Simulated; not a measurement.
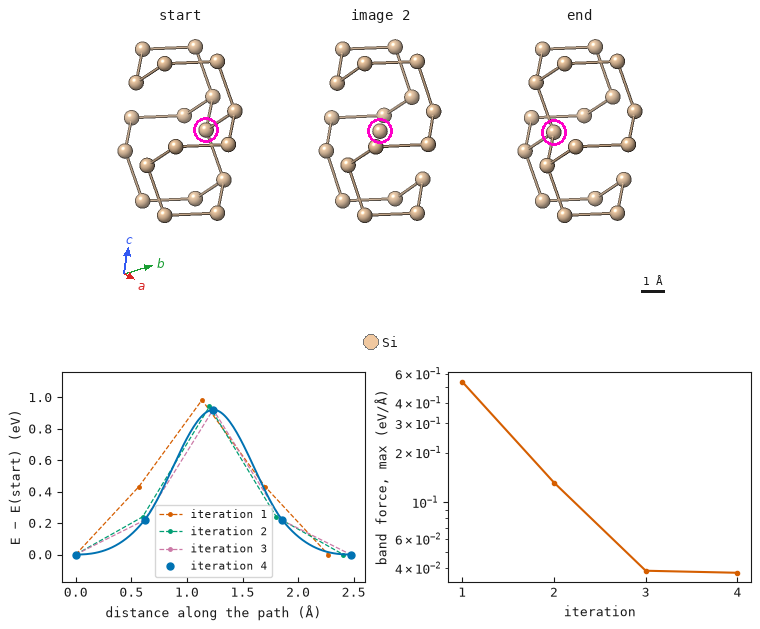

A search for the minimum-energy path of a defect cell of composition Si (15 atoms in the cell) by the nudged elastic band. Images are numbered from 0 (start) to 4 (end). The plot follows the band through its iterations. A ball-and-stick model of the atoms within 4.8 Å of the middle of the path, seen slightly off an axis. The moving atom is ringed, with any periodic copies. Bonds to atoms that aren't drawn are left out.

Method: DFT PBE, scalar-relativistic, plane waves, PAW.

The input:
```yaml
crystal:
  lattice:
    - [0.0, 5.4700937548, -5.4700937548]
    - [5.4700937548, 5.4700937548, 0.0]
    - [5.4700937548, 0.0, -5.4700937548]
  atoms:
    - { symbol: Si, position: [0.1254547024, 0.1236358929, 0.1254547024] }
    - { symbol: Si, position: [0.1254547024, 0.6254547024, 0.1254547024] }
    - { symbol: Si, position: [0.625054443, 0.125054443, 0.1248366711] }
    - { symbol: Si, position: [0.6236358929, 0.6254547024, 0.1254547024] }
    - { symbol: Si, position: [0.1248366711, 0.125054443, 0.625054443] }
    - { symbol: Si, position: [0.1254547024, 0.6254547024, 0.6236358929] }
    - { symbol: Si, position: [0.625054443, 0.125054443, 0.625054443] }
    - { symbol: Si, position: [0.625054443, 0.6248366711, 0.625054443] }
    - { symbol: Si, position: [0.250235381, 0.249764619, 0.250235381] }
    - { symbol: Si, position: [0.749764619, 0.750235381, 0.250235381] }
    - { symbol: Si, position: [0.749764619, 0.249764619, 0.250235381] }
    - { symbol: Si, position: [0.250235381, 0.750235381, 0.749764619] }
    - { symbol: Si, position: [0.250235381, 0.249764619, 0.749764619] }
    - { symbol: Si, position: [0.749764619, 0.750235381, 0.749764619] }
    - { symbol: Si, position: [0.75, 0.25, 0.75] }
basis:
  ecutwfc: 420
  xc_grid: 2
kpoints:
  mp_grid: { grid: [2, 2, 2], shift: [0.0, 0.0, 0.0] }
hamiltonian:
  xc: pbe
scf:
  occupations: { method: gaussian, width: 0.02 }
output:
  forces: true
neb:
  images: 3
  f_tol: 0.05
  max_iterations: 70
  order_check: false
  final_atoms:
    - { symbol: Si, position: [0.2495452601, -0.2486357803, 0.2495452601] }
    - { symbol: Si, position: [0.1247645819, 0.6252354181, 0.1247645819] }
    - { symbol: Si, position: [0.6252354181, 0.1247645819, 0.1247645819] }
    - { symbol: Si, position: [0.6252354181, 0.6252354181, 0.1247645819] }
    - { symbol: Si, position: [0.1247645819, 0.1247645819, 0.6252354181] }
    - { symbol: Si, position: [0.1247645819, 0.6252354181, 0.6252354181] }
    - { symbol: Si, position: [0.6252354181, 0.1247645819, 0.6252354181] }
    - { symbol: Si, position: [0.625, 0.625, 0.625] }
    - { symbol: Si, position: [0.2495452601, 0.2495452601, 0.2495452601] }
    - { symbol: Si, position: [0.7499455786, 0.7499455786, 0.2501632642] }
    - { symbol: Si, position: [0.7513642197, 0.2495452601, 0.2495452601] }
    - { symbol: Si, position: [0.2501632642, 0.7499455786, 0.7499455786] }
    - { symbol: Si, position: [0.2495452601, 0.2495452601, 0.7513642197] }
    - { symbol: Si, position: [0.7499455786, 0.7499455786, 0.7499455786] }
    - { symbol: Si, position: [0.7499455786, 0.2501632642, 0.7499455786] }
```

Command:
```bash
dft run input.yaml --threads 8 --pin off --max-ram 20480MiB --backend cpu --events-out ev --progress --plain --runs-dir out
```

**Did the band converge, and can the barrier be trusted?**

The run is converged, with reservations. The band converged in 4 iterations. The largest component of the band force went from 0.54 to 0.037 eV/Å. The climbing image converged on the top of the path. Its curvatures weren't checked. The first iteration put the highest image at 0.98 eV. The two ends have the same energy, and the highest point, image 2, lies 0.92 eV above the start.

Limits of the set-up: the k-point mesh may be coarse for a cell with partly filled bands; the periodic images lie only 7.7 Å apart, so the values are limited by the cell's size.

Cost: 39 s on 8 threads of Intel(R) Xeon(R) Processor @ 2.50GHz (Skylake/Cascade Lake), with other jobs on the host, peak memory 1.5 GiB.
